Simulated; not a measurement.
Density-of-states calculation, with input and output: Ta2Si (part 1 of 2)

System: Ta2Si (6 atoms in the cell).
Method: DFT PBE0 + D4, scalar-relativistic, plane waves, PAW, no spin polarisation.

The structure derives from a Materials Project entry. Figures and captions count atoms from 1; the log counts them from 0 in places.

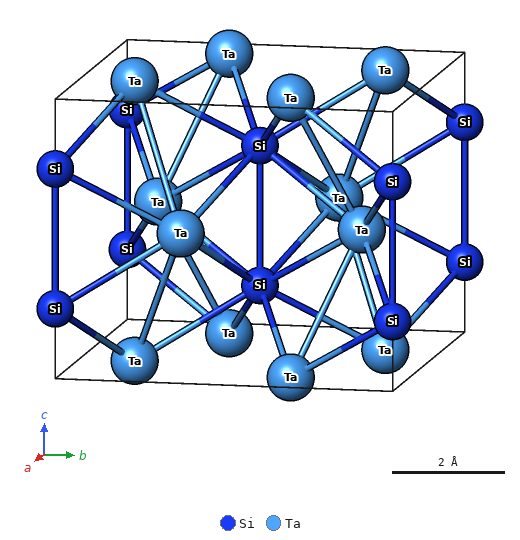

*The input geometry (ball-and-stick view of the cell 2 times as large as that of the calculation, set on its symmetry axes, seen slightly off an axis). An atom can appear more than once, as a periodic image.*

Near neighbours in the periodic cell (some may lie outside the picture): Si has 2 Si at 2.54 Å and 8 Ta at 2.63 Å; Ta has 4 Si at 2.63 Å and 3 Ta at 2.84 to 2.95 Å.

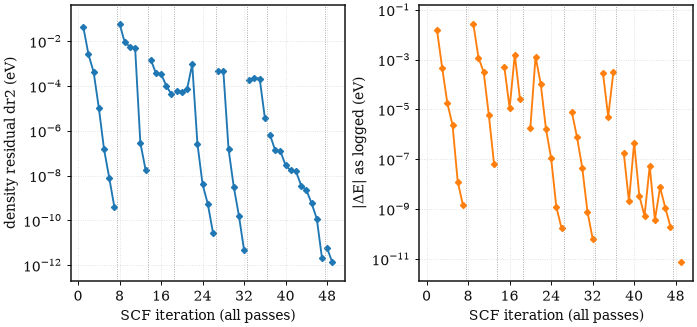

*Convergence of the self-consistent field: density residual dr2 and size of the energy change against the SCF iteration. The run starts with a semilocal functional; after that each stretch between dotted lines is one SCF of the hybrid functional between two exact rebuilds of the exchange operator by the outer loop. Early passes are stopped at a loose threshold.*

The 8 passes take 2 to 11 iterations each, 49 in all.

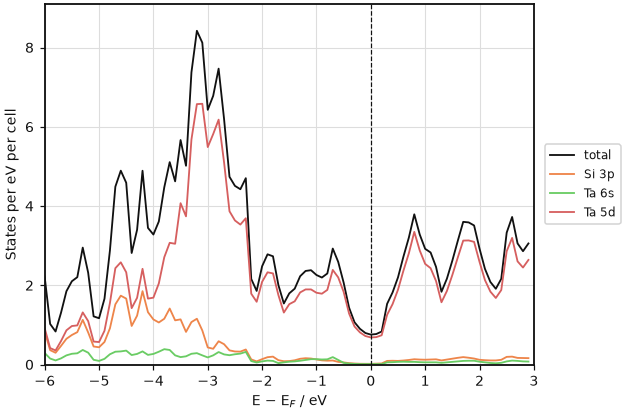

*Density of states (projected on Löwdin-orthogonalised atomic shells), with energies from the Fermi level.*

There are states at the Fermi level: a metal at this level of theory.

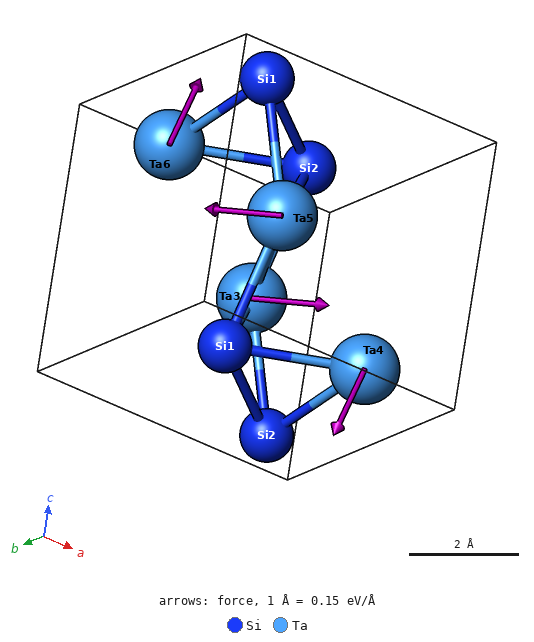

*Forces on the atoms as pink arrows (ball-and-stick view of the cell of the calculation, seen at an oblique angle; atoms are numbered from 1 in the order of the input).*

The largest act on all 4 Ta atoms (0.25 eV/Å). The geometry is not a stationary point of this energy.

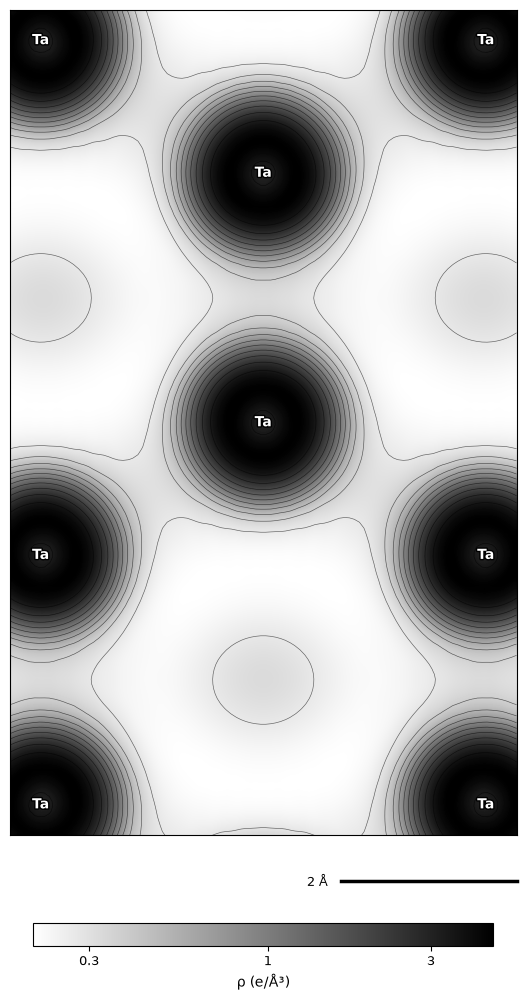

*Valence charge density (pseudo) on the (110) plane of the conventional cell.*

Atoms in the plane: Ta. Ta–Ta (2.84 Å): ρ at the midpoint is about 0.32 e/Å³. Ta–Ta (2.95 Å): the density is about 0.3 e/Å³ at the midpoint. Away from the nuclei the density in this plane falls to 0.21 e/Å³ at its lowest. In a PAW calculation such maps are meaningful between the atoms, not at the nuclei.

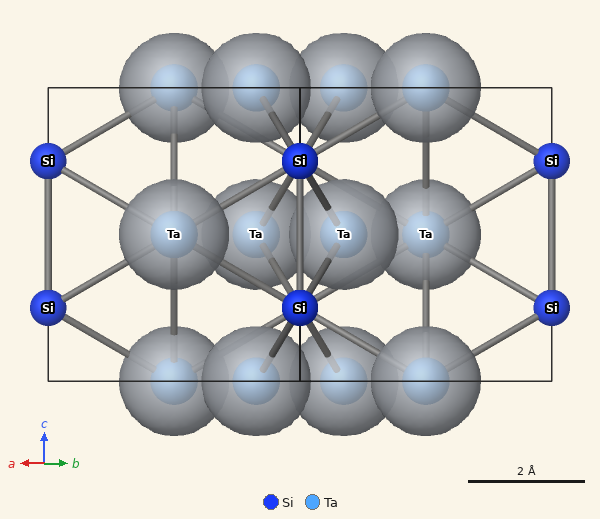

*Isosurface of the valence electron density at 0.8 e/Å³ (grey), seen along [110]. Sticks mark near contacts. The outline is the cell set on symmetry axes.*

At this value the density breaks into separate islands; it holds about 55 % of the electrons treated as valence (semicore included). It is pinched off along the Si–Si (2.54 Å), Ta–Si (2.63 Å), Ta–Ta (2.84 Å) and Ta–Ta (2.95 Å) contacts. On the grid the lowest density along these lines, outside the cores, is 0.38 e/Å³ (Si–Si, 2.54 Å), 0.35 e/Å³ (Ta–Si, 2.63 Å), 0.32 e/Å³ (Ta–Ta, 2.84 Å) and 0.3 e/Å³ (Ta–Ta, 2.95 Å).

The input and output of the run follow.

## The input
```yaml
crystal:
  lattice:
    - [-3.0798009842, 3.0798009842, 2.5367062049]
    - [3.0798009842, -3.0798009842, 2.5367062049]
    - [3.0798009842, 3.0798009842, -2.5367062049]
  atoms:
    - { symbol: Si, position: [0.25, 0.25, 0.0] }
    - { symbol: Si, position: [0.75, 0.75, 0.0] }
    - { symbol: Ta, position: [0.6632129318, 0.8367870682, 0.5] }
    - { symbol: Ta, position: [0.8367870682, 0.3367870682, 0.1735741365] }
    - { symbol: Ta, position: [0.3367870682, 0.1632129318, 0.5] }
    - { symbol: Ta, position: [0.1632129318, 0.6632129318, 0.8264258636] }
basis:
  ecutwfc: 420
  ecutrho_ratio: 4
kpoints:
  mp_grid: { grid: [6, 6, 6] }
hamiltonian:
  xc: pbe0
  dispersion: d4
scf:
  occupations: { method: gaussian, width: 0.05 }
  n_extra_bands: 15
output:
  forces: true
  stress: true
  eigenvalues: true
  populations: true
  dos: { projected: true, de: 0.02 }
  write_density: true
  write_potential: true
  elf: true
  volumetric_format: npy
```

Launch command:
```bash
dft run input.yaml --threads 4 --pin off --max-ram 8192MiB --backend cpu --events-out ev --progress --plain --runs-dir out
```

## Log
```
Warning: output.stress: scf.convergence.dr2_threshold = 1e-7 eV (the SCF's general default) is looser than the 6e-10 eV advised for a printed stress (1e-10 eV for each atom of the cell: 6). What an SCF threshold leaves in a stress goes as its square root, and in the free energy as the threshold itself, and one threshold admits the most on a small cell: of the crystals measured, under no hybrid functional and no lock of the moments, on runs that ended without the residual-converged pass, on stresses that held no estimate of that error, the worst erred by over 100 MPa in a component at 1e-7 eV an atom and by under 5 at 1e-10. Set scf.convergence.dr2_threshold to 6e-10 eV or tighter. The threshold is an SCF's pass mark: one that does not reach it within its budget of iterations ends unconverged, or closes short of it on a stop that the run arms, and scf.convergence.dr2_threshold's page says what that costs each kind of run
Warning: output.stress: scf.exx.energy_threshold = 1e-6 eV is looser than the 6e-8 eV advised for a stress under a hybrid functional (1e-8 eV for each atom of the cell: 6). Every SCF of the exchange loop can meet its threshold on dr2 while the loop round them stops early: no threshold on dr2 bounds what that leaves in the stress. Set scf.exx.energy_threshold to 6e-8 eV or tighter. The threshold is the loop's pass mark: a loop that does not reach it within its budget of cycles ends unconverged, and scf.exx.energy_threshold's page has the law
scf.n_extra_bands = 15 over 30 filled bands (N_el = 60.0): the run solves 45 bands
Engine: dft, aarch64-unknown-linux-gnu
Pseudopotentials: kind: paw
Pseudopotential: Si, paw, valence charge 4, recommended cutoff 420 eV (normal), Si.paw
Pseudopotential: Ta, paw, valence charge 13, recommended cutoff 420 eV (normal), Ta.paw
Functional definition: PBE0
  parameter a = 0.25
  parameter kappa = 0.804
  parameter beta = 0.06672455060314922
  exchange = (1 - a)*pbe_x(kappa = kappa, mu = beta*pi^2/3) + a*exact_x
  correlation = pbe_c(beta = beta)
Crystal: 6 atoms, lattice volume = 96.244 Å³
Basis set: ecut = 420 eV, 1937 PW (Γ), exchange–correlation on 72×72×72 points (8 copies of the dense FFT grid, shifted against one another)
Bands: 45, of which v1, the nominal top of the filled ones, is band 30 counted from 1 (29 counted from 0)
Symmetry: 16 space group operations
Space group: I4/mcm (ITA 140), of the structure as read, at distance tolerance 4.6e-5 Å
k-points: 30 of 216
Non-local potential: Si, projectors of the file, l = 0: 2, l = 1: 2, l = 2: 2
Non-local potential: Ta, projectors of the file, l = 0: 3, l = 1: 2, l = 2: 2, l = 3: 1
PAW form: soft (Blöchl's): semilocal exchange-correlation on the pseudo side does not see the compensation charge
PAW frozen core: Si, regenerated for the run's functional, and the local potential with it (the file was generated under x = pbe(κ = 0.804, μ = 0.2195149727645171), c = pbe(β = 0.06672455060314922))
PAW frozen core: Ta, regenerated for the run's functional, and the local potential with it (the file was generated under x = pbe(κ = 0.804, μ = 0.2195149727645171), c = pbe(β = 0.06672455060314922))
PAW one-centre angular grid: Si, 110 points (default); XC on 64 Gauss nodes
PAW one-centre angular grid: Ta, 590 points (default); XC on 64 Gauss nodes
Initial density: superposition of atomic densities (neutral atoms: chi_scale 0, normalization atom), corrected by the library's trained network
Initial wavefunctions: pseudopotential atomic-orbital guess
Functional: x = pbe(κ = 0.804, μ = 0.2195149727645171), c = pbe(β = 0.06672455060314922), warm-up for x = 0.75 pbe(κ = 0.804, μ = 0.2195149727645171) + 0.25 exact, c = pbe(β = 0.06672455060314922)
SCF iter   1: F=—  HF=-41006.076198 eV  |F-HF|=—  |Δ(HF+E_count)|=         —  Δρ=6.10e-3  dr2=4.49e-2  ethr=1.77e-3  ⟨swp⟩=5.7  Hψ=5551  notcnv=0
preconditioner: auto → none  [insulator: Δε(μ)=0.061 eV  Ē_g=7.587 eV  σ=0.050 eV  W_gap=0.60  n_scr=18 (ndim 8)  ℏωp=20.0 eV  f_vac=0.000  D(μ)=1.48/eV (n_scr^D=12)]
iter 2 solved again at ethr=4.40e-6 eV; its pass at ethr=7.48e-5 eV (dr2=2.64e-3 eV) is discarded
SCF iter   2: F=—  HF=-41006.060565 eV  |F-HF|=—  |Δ(HF+E_count)|=   1.56e-2  Δρ=1.86e-3  dr2=2.62e-3  ethr=4.40e-6  ⟨swp⟩=2.4  Hψ=5387  notcnv=0  defer=1
preconditioner: auto → Kerker (q_TF=auto, 2.522 Å⁻¹)  [metal: Δε(μ)=0.046 eV  Ē_g=7.554 eV  σ=0.050 eV  W_gap=0.48  n_scr=18 (ndim 8)  ℏωp=20.0 eV  f_vac=0.000  D(μ)=1.60/eV (n_scr^D=12)]
SCF iter   3: F=—  HF=-41006.060096 eV  |F-HF|=—  |Δ(HF+E_count)|=   4.69e-4  Δρ=6.44e-4  dr2=4.21e-4  ethr=4.37e-6  ⟨swp⟩=3.0  Hψ=2843  notcnv=0  defer=1
SCF iter   4: F=—  HF=-41006.060078 eV  |F-HF|=—  |Δ(HF+E_count)|=   1.79e-5  Δρ=9.96e-5  dr2=1.06e-5  ethr=7.01e-7  ⟨swp⟩=3.0  Hψ=2497  notcnv=0
SCF iter   5: F=—  HF=-41006.060075 eV  |F-HF|=—  |Δ(HF+E_count)|=   2.35e-6  Δρ=1.49e-5  dr2=1.53e-7  ethr=1.77e-8  ⟨swp⟩=3.6  Hψ=3054  notcnv=0
SCF iter   6: F=—  HF=-41006.060075 eV  |F-HF|=—  |Δ(HF+E_count)|=   1.26e-8  Δρ=2.89e-6  dr2=8.08e-9  ethr=2.55e-10  ⟨swp⟩=3.3  Hψ=2685  notcnv=0
SCF iter   7: F=-41006.060075 eV  HF=-41006.060075 eV  |F-HF|=3.06e-10  |Δ(HF+E_count)|=   1.47e-9  Δρ=5.90e-7  dr2=3.88e-10  ethr=1.35e-11  ⟨swp⟩=3.4  Hψ=2970  notcnv=0
SCF 1 converged in 7 iterations: F = -41006.060075 eV  dr2 = 3.88e-10
  greatest PAW one-centre occupation: 0.998 electrons in one spin orbital (limit 2), on the Ta atom at site 5 (counted from 0), in its partial waves of l = 0
Initial density: handed on by an earlier stage of this run
Initial wavefunctions: those handed on with the density
Functional: x = 0.75 pbe(κ = 0.804, μ = 0.2195149727645171) + 0.25 exact, c = pbe(β = 0.06672455060314922)
Frozen-core exchange: fock
iter 1 solved again at ethr=7.64e-5 eV; its pass at ethr=1.00e-1 eV (dr2=4.58e-2 eV) is discarded
SCF iter   1: F=—  HF=-41000.377597 eV  |F-HF|=—  |Δ(HF+E_count)|=         —  Δρ=6.89e-3  dr2=6.07e-2  ethr=7.64e-5  ⟨swp⟩=4.4  Hψ=6449  notcnv=0
preconditioner: auto → none  [insulator: Δε(μ)=0.066 eV  Ē_g=9.494 eV  σ=0.050 eV  W_gap=0.61  n_scr=18 (ndim 8)  ℏωp=20.0 eV  f_vac=0.000  D(μ)=0.45/eV (n_scr^D=0)]
SCF iter   2: F=—  HF=-41000.350168 eV  |F-HF|=—  |Δ(HF+E_count)|=   2.74e-2  Δρ=2.00e-3  dr2=8.83e-3  ethr=7.64e-5  ⟨swp⟩=3.0  Hψ=3278  notcnv=0
preconditioner: auto → Kerker (q_TF=auto, 2.522 Å⁻¹)  [metal: Δε(μ)=0.049 eV  Ē_g=9.449 eV  σ=0.050 eV  W_gap=0.50  n_scr=18 (ndim 8)  ℏωp=20.0 eV  f_vac=0.000  D(μ)=0.51/eV (n_scr^D=0)]
SCF iter   3: F=—  HF=-41000.348964 eV  |F-HF|=—  |Δ(HF+E_count)|=   1.20e-3  Δρ=8.60e-4  dr2=5.80e-3  ethr=6.15e-6  ⟨swp⟩=3.0  Hψ=2559  notcnv=0
SCF iter   4: F=—  HF=-41000.348650 eV  |F-HF|=—  |Δ(HF+E_count)|=   3.14e-4  Δρ=9.23e-5  dr2=4.81e-3  ethr=1.52e-6  ⟨swp⟩=3.0  Hψ=2482  notcnv=0
SCF iter   5: F=—  HF=-41000.348644 eV  |F-HF|=—  |Δ(HF+E_count)|=   5.81e-6  Δρ=2.20e-5  dr2=2.94e-7  ethr=3.28e-8  ⟨swp⟩=3.4  Hψ=3069  notcnv=0
SCF iter   6: F=-41000.348644 eV  HF=-41000.348644 eV  |F-HF|=6.29e-8  |Δ(HF+E_count)|=   6.41e-8  Δρ=3.52e-6  dr2=1.86e-8  ethr=4.90e-10  ⟨swp⟩=4.0  Hψ=3543  notcnv=0  defer=1
SCF 2 converged in 6 iterations: F = -41000.348644 eV  dr2 = 1.86e-8
  Residual-converged pass: ⟨swp⟩=3.0  Hψ=2724  notcnv=0  max |occ|·‖R‖ = 6.3e-6 eV (tolerance 6.7e-6 eV)  dr2=1.85e-8  dr2_onsite=1.22e-10  max |Δocc| = 1.8e-10
  greatest PAW one-centre occupation: 0.997 electrons in one spin orbital (limit 2), on the Ta atom at site 4 (counted from 0), in its partial waves of l = 0
hybrid outer 1: dexx = +2.334e-2 eV, tail = 9.71e-3 eV
Frozen-core exchange: fock
SCF iter   1: F=—  HF=-41000.377265 eV  |F-HF|=—  |Δ(HF+E_count)|=         —  Δρ=1.03e-3  dr2=1.52e-3  ethr=8.09e-5  ⟨swp⟩=3.3  Hψ=2960  notcnv=0
preconditioner: auto → none  [insulator: Δε(μ)=0.062 eV  Ē_g=9.465 eV  σ=0.050 eV  W_gap=0.59  n_scr=18 (ndim 8)  ℏωp=20.0 eV  f_vac=0.000  D(μ)=0.46/eV (n_scr^D=0)]
SCF iter   2: F=—  HF=-41000.376783 eV  |F-HF|=—  |Δ(HF+E_count)|=   4.82e-4  Δρ=2.52e-4  dr2=3.80e-4  ethr=1.86e-6  ⟨swp⟩=3.0  Hψ=2660  notcnv=0
SCF iter   3: F=—  HF=-41000.376771 eV  |F-HF|=—  |Δ(HF+E_count)|=   1.12e-5  Δρ=4.12e-5  dr2=3.48e-4  ethr=4.21e-8  ⟨swp⟩=3.2  Hψ=2589  notcnv=0
SCF iter   4: F=—  HF=-41000.378357 eV  |F-HF|=—  |Δ(HF+E_count)|=   1.59e-3  Δρ=2.59e-4  dr2=1.03e-4  ethr=1.35e-9  ⟨swp⟩=5.6  Hψ=5307  notcnv=0
SCF iter   5: F=-41000.378332 eV  HF=-41000.378332 eV  |F-HF|=9.23e-8  |Δ(HF+E_count)|=   2.53e-5  Δρ=1.99e-5  dr2=4.22e-5  ethr=1.35e-9  ⟨swp⟩=5.0  Hψ=3770  notcnv=0
SCF 3 stopped early in 5 iterations: F = -41000.378332 eV  dr2 = 4.22e-5
  Residual-converged pass: ⟨swp⟩=3.0  Hψ=2809  notcnv=0  max |occ|·‖R‖ = 6.4e-6 eV (tolerance 6.7e-6 eV)  dr2=4.22e-5  dr2_onsite=3.99e-8  max |Δocc| = 4.8e-12
  greatest PAW one-centre occupation: 0.997 electrons in one spin orbital (limit 2), on the Ta atom at site 5 (counted from 0), in its partial waves of l = 0
hybrid outer 2: dexx = +1.989e-3 eV, tail = 7.65e-4 eV, Δε = 6.18e-2 eV (about 5.80e-3 eV left of the loop's levels), ΔF = 4.60e-2 eV/Å (tail 4.90e-2)
Frozen-core exchange: fock
```

The run behind this (6 atoms in its input) took 1.8 min (wall time) on 4 threads of Arm Neoverse V1, with a peak memory of 3.5 GiB. The host was shared with other jobs. The program was a development build.
